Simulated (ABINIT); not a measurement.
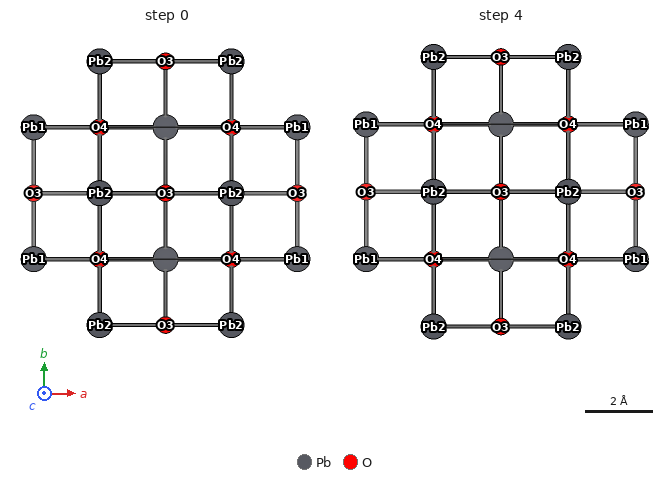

The structure of solid PbO (set up in P4/nmm) before (left) and after (right) a relaxation, at one scale.

The picture is a ball-and-stick view of the cell of the calculation, seen along the c axis.

The run lets cell and atoms move.

Computed with ABINIT 10.8.3, Kohn-Sham DFT of a periodic cell, PBE, spin-orbit coupling, JTH PAW PBE v2.0.

The input:
```
# Pseudopotentials
pp_dirpath "./"
pseudos "Pb.GGA_PBE-JTH.xml, O.GGA_PBE-JTH.xml"

# Structure
acell 3*1.0
rprim
     7.5400072373     0.0000000000     0.0000000000
     0.0000000000     7.5400072373     0.0000000000
     0.0000000000     0.0000000000     9.4675278844
ntypat 2
znucl 82 8
natom 4
typat 1 1 2 2
chkprim 0
chksymtnons 0
tolsym 1.0e-6
xred
            1/2            0.0   0.7600000000
            0.0            1/2   0.2400000000
            1/2            1/2            0.0
            0.0            0.0            0.0

# Plane-wave basis
ecut 23.0
pawecutdg 45.0
pawxcdev 0
ecutsm 0.5

# k points
kptopt 4
ngkpt 5 5 4
nshiftk 1
shiftk 0.0 0.0 0.0

# Exchange and correlation
ixc 11

# Bands and occupations
nband 48
occopt 3
tsmear 0.00183747

# Spin
nspinor 2
nspden 1
pawspnorb 1

# SCF cycle
nstep 80
tolvrs 1.0e-10

# Output
iomode 3
prteig 0
prtebands 0
prtwf 0
prtden 0

# Relaxation
ionmov 2
optcell 2
ntime 50
tolmxf 2.0e-5
dilatmx 1.08
```

Run as
```bash
abinit run.abi > log 2>&1
```

Question: What changed between the two?

Answer: The run was cut off at its time limit before the relaxation converged, so the last structure is only a point on the way. After 4 geometry steps the energy has fallen by 39.4 meV per cell of the calculation. The largest force component goes from 0.043 to 0.26 eV/Å. Pressure: 2.89 GPa at the start and −0.57 GPa at the end. The largest moves relative to the cell, 0.028 Å, are those of Pb1 and Pb2. Pb1 goes along +c. O stays in place. The volume changes by +6.3 %, with a = b 3.990 → 4.078 Å (+2.2 %), c 5.010 → 5.096 Å (+1.7 %). Some distances before and after: Pb1–O3 2.329 → 2.364 Å. The space group stays P4/nmm (No. 129).

Limits of the set-up: without a dispersion correction the spacing of layers or molecules that only dispersion holds together is unreliable.

Timing: the PBE cell relaxation with spin-orbit coupling behind this (4 atoms in its input) was stopped at its time limit after 25 min of wall time on one thread of Intel Xeon 6975P-C (Granite Rapids). The host was shared with other jobs.
